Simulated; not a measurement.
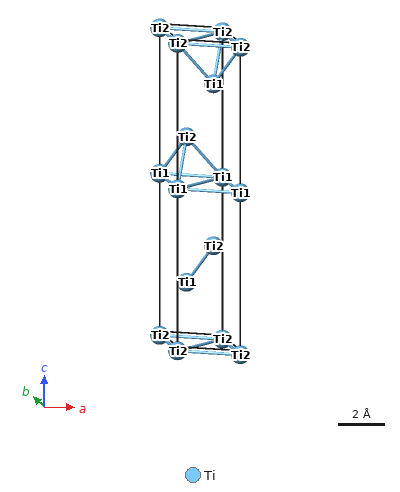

**Figure 1.** The input geometry of run A (ball-and-stick view of the cell 3 times as large as that of the calculation, set on its symmetry axes, seen slightly off an axis; atoms are numbered from 1 in the order of the input). An atom can appear more than once, as a periodic image.

**Mending a single-point calculation on Ti**

System: Ti (R-3m, 2 atoms in the cell).
Method of run A: DFT, pbe96, plane waves, PAW.

The structure derives from an entry of the Crystallography Open Database. Text and figures count atoms from 1; the logs count them from 0 in places.

### Input, run A
```yaml
crystal:
  lattice:
    - [0.0, -2.0279211515, -2.0279211515]
    - [-2.0279211515, 0.0, -2.0279211515]
    - [2.0279211515, 2.0279211515, -4.0558423031]
  atoms:
    - { symbol: Ti, position: [0.5133453383, 0.5133453383, 0.459963985] }
    - { symbol: Ti, position: [-0.0133453383, -0.0133453383, 0.040036015] }
basis:
  ecutwfc: 420
kpoints:
  mp_grid: { grid: [24, 24, 24] }
hamiltonian:
  xc: pbe96
scf:
  occupations: { method: gaussian, width: 0.15 }
  max_iter: 80
output:
  forces: true
  eigenvalues: true
  stress: true
```

Command:
```bash
dft run input.yaml --threads 2 --pin off --max-ram 5120MiB --backend cpu --events-out ev --progress --plain --runs-dir out
```

Hardware: 2 threads of AMD EPYC (Zen 5), 32 GiB of memory available, shared host.

### Output (run A)
```
Error: YAML parse error: error: line 14 column 7: hamiltonian.xc: unknown variant `pbe96`, expected one of `lda`, `lda-pw`, `pw92`, `pbe`, `pbesol`, `rpbe`, `revpbe`, `blyp`, `pbe0`, `revpbe0`, `b3lyp`, `b3lyp5`, `hse06`, `wpbeh`, `hiss`, `lc_wpbe`, `cam_b3lyp`, `hf`, `r2scan`, `r2scanh`, `r2scan0`, `r2scan50`
  --> <input>:14:7
   |
12 |   mp_grid: { grid: [24, 24, 24] }
13 | hamiltonian:
14 |   xc: pbe96
   |       ^ hamiltonian.xc: unknown variant `pbe96`, expected one of `lda`, `lda-pw`, `pw92`, `pbe`, `pbesol`, `rpbe`, `revpbe`, `blyp`, `pbe0`, `revpbe0`, `b3lyp`, `b3lyp5`, `hse06`, `wpbeh`, `hiss`, `lc_wpbe`, `cam_b3lyp`, `hf`, `r2scan`, `r2scanh`, `r2scan0`, `r2scan50`
15 | scf:
16 |   occupations: { method: gaussian, width: 0.15 }
   |
```

**Diagnose this run and give a change of the input that cures it.**

A setting was made wrong on purpose: an unknown functional (`hamiltonian.xc`). The program refused the input: “YAML parse error: error: line 14 column 7: hamiltonian.xc: unknown variant `pbe96`, expected one of `lda`, `lda-pw`, `pw92`, `pbe`, `pbesol`, `rpbe`, `revpbe`, `blyp`, `pbe0`, `revpbe0`, `b3lyp`, `b3lyp5`, `hse06`, `wpbeh`, `hiss`, `lc_wpbe`, `cam_b3lyp`, `hf`, `r2scan`, `r2scanh`, `r2scan0`, `r2scan50` --> …”

A run of the same system that converges differs from this input as follows (lines with − go, lines with + come):
```diff
-  xc: pbe96
+  xc: pbesol
-  max_iter: 80
```

### Output, shortened to warnings, some set-up lines, iterations and results (run B)
```
Basis set: ecut = 420 eV, 663 PW (Γ), exchange–correlation on 40×40×72 points (8 copies of the dense FFT grid, shifted against one another)
Symmetry: 12 space group operations
k-points: 1313 of 13824
Initial density: superposition of atomic densities (neutral atoms: chi_scale 0, normalization atom), corrected by the library's trained network
[...]
SCF iter   1: F=—  HF=-4947.366151 eV  |F-HF|=—  |Δ(HF+E_count)|=         —  Δρ=9.11e-3  dr2=2.59e-2  ethr=1.77e-3  ⟨swp⟩=3.4  Hψ=84740  notcnv=0
SCF iter   2: F=—  HF=-4947.360632 eV  |F-HF|=—  |Δ(HF+E_count)|=   5.52e-3  Δρ=4.59e-3  dr2=7.13e-3  ethr=1.08e-4  ⟨swp⟩=1.0  Hψ=31515  notcnv=0
SCF iter   3: F=—  HF=-4947.359109 eV  |F-HF|=—  |Δ(HF+E_count)|=   1.52e-3  Δρ=6.88e-4  dr2=5.25e-4  ethr=2.97e-5  ⟨swp⟩=2.1  Hψ=27250  notcnv=0
SCF iter   4: F=—  HF=-4947.359033 eV  |F-HF|=—  |Δ(HF+E_count)|=   7.58e-5  Δρ=3.93e-4  dr2=1.73e-4  ethr=2.19e-6  ⟨swp⟩=2.0  Hψ=30970  notcnv=0
SCF iter   5: F=—  HF=-4947.359002 eV  |F-HF|=—  |Δ(HF+E_count)|=   3.06e-5  Δρ=1.69e-4  dr2=3.08e-5  ethr=7.20e-7  ⟨swp⟩=1.8  Hψ=23761  notcnv=0
SCF iter   6: F=—  HF=-4947.358992 eV  |F-HF|=—  |Δ(HF+E_count)|=   1.02e-5  Δρ=4.15e-5  dr2=1.63e-6  ethr=1.28e-7  ⟨swp⟩=2.0  Hψ=26170  notcnv=0
SCF iter   7: F=-4947.358992 eV  HF=-4947.358992 eV  |F-HF|=1.81e-8  |Δ(HF+E_count)|=   3.49e-7  Δρ=5.33e-6  dr2=2.20e-8  ethr=4.17e-10  ⟨swp⟩=3.0  Hψ=73804  notcnv=0
SCF 1 converged in 7 iterations: F = -4947.358992 eV  dr2 = 2.20e-8
SCF converged after 7 iterations
Free energy (F): -4947.358992 eV
Harris-Foulkes:  -4947.358992 eV  (|F-HF|=1.81e-8)
Internal energy: -4947.322759 eV  (E = F + TS)
E sigma→0 (E₀):  -4947.340876 eV
Entropy (-TS):   -0.036233 eV (-18.116 meV/atom)
Fermi energy:    13.810542 eV
--- Per-component energies (eV) ---
  E_band       = -298.664771
  E_kinetic    = 549.322752
  E_local      = -1682.846455  (includes V_loc(G=0)·N_el)
  E_nonlocal   = 19.763916
  E_hartree    = 701.148110
  E_xc         = -194.510209
  E_vxc        = -244.495065  (∫ρ·V_xc dr)
  E_paw        = -2046.021454  (= ΣΔE_a)
  E_vpaw       = -342.709723  (= ΣTr[D̂ρ^β])
  E_aug_tail   = 0.000228  (compensation charges beyond the density's cutoff)
  E_ewald      = -2294.458416
  E_core_change = 0.278769  (= ΣΔE_core)
  E_smearing   = -0.036233  (= −TS)
  E_closure    = -0.000000  (closes the sum)
  Σ components = -4947.358992   (vs F -4947.358992, Δ=0.00e0)
--- Forces (eV/Å), atoms counted from 1 ---
  atom   1  Ti     1.29872514     1.29872514    -1.29872514
  atom   2  Ti    -1.29872514    -1.29872514     1.29872514
  max |Σ_I F_I| component: 2.22e-16 eV/Å
--- Stress (GPa, compression-positive) ---
        6.736708       1.797023      -1.797023
        1.797023       6.736708      -1.797023
       -1.797023      -1.797023       6.736708
  P = ⅓ Tr σ = 6.7367 GPa (67.367 kbar)
```

### The two runs side by side

```csv
quantity,run A,run B
outcome,refused,converged
free energy per atom (eV),–,−2473.6795
gap on the mesh (eV),–,0.00
pressure (GPa),–,6.74
volume per atom (Å³),–,16.68
largest force (eV/Å),–,2.249
SCF iterations,–,7
irreducible k-points,–,1313
plane waves at Γ,–,663
```

Notes on run B: The cell is under a pressure of 6.7 GPa at this level, so it is not at its volume of zero pressure.
